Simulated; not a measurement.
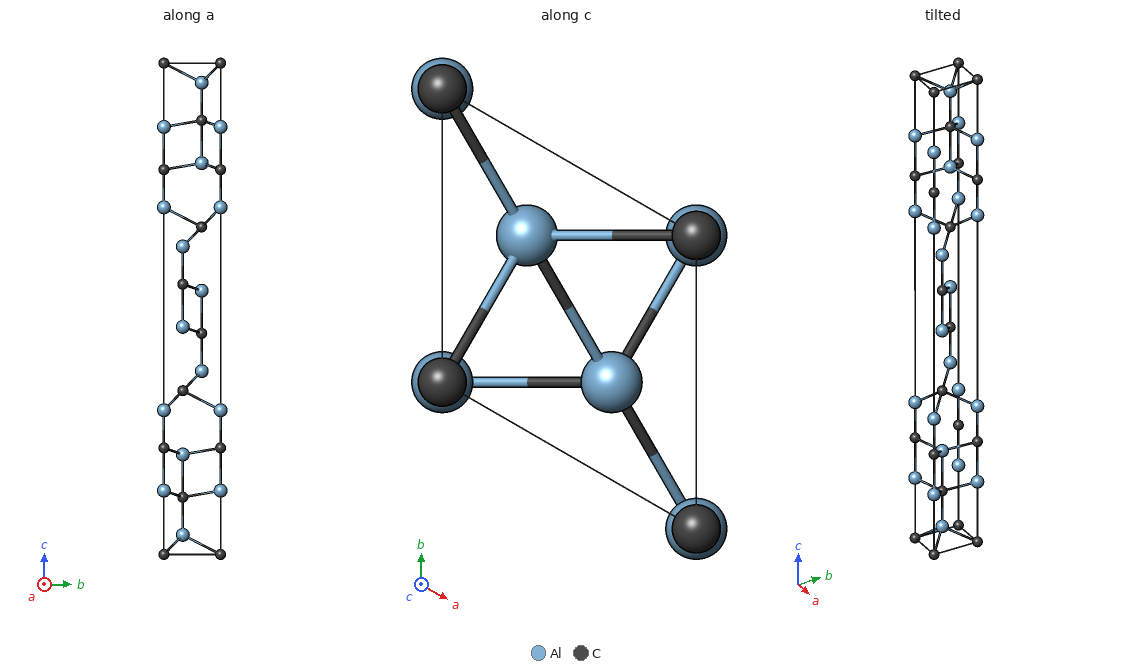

The figure gives a ball-and-stick picture of the atoms, viewed along the a axis, along the c axis and slightly off an axis. The frame is the conventional unit cell; atoms at its boundary are shown with their periodic copies.

**Read off the composition.**

Al4C3. The cell holds 12 Al, 9 C, counting shared atoms by their share.

**Which of the Bravais lattices applies?**

Rhombohedral (trigonal R) lattice; the crystal system is trigonal.

**Describe the connectivity.**

The bonds build a three-dimensional framework.

The initial geometry was a structure as deposited in the Crystallography Open Database. The atoms were relaxed in a fixed cell with DFT, PBE, plane-wave PAW, scalar-relativistic.

Time and hardware: the run behind this (7 atoms in its input) took 36 s on one thread of Arm Neoverse V2, with a peak memory of 0.49 GiB. The host was shared with other jobs. The program was a development build.
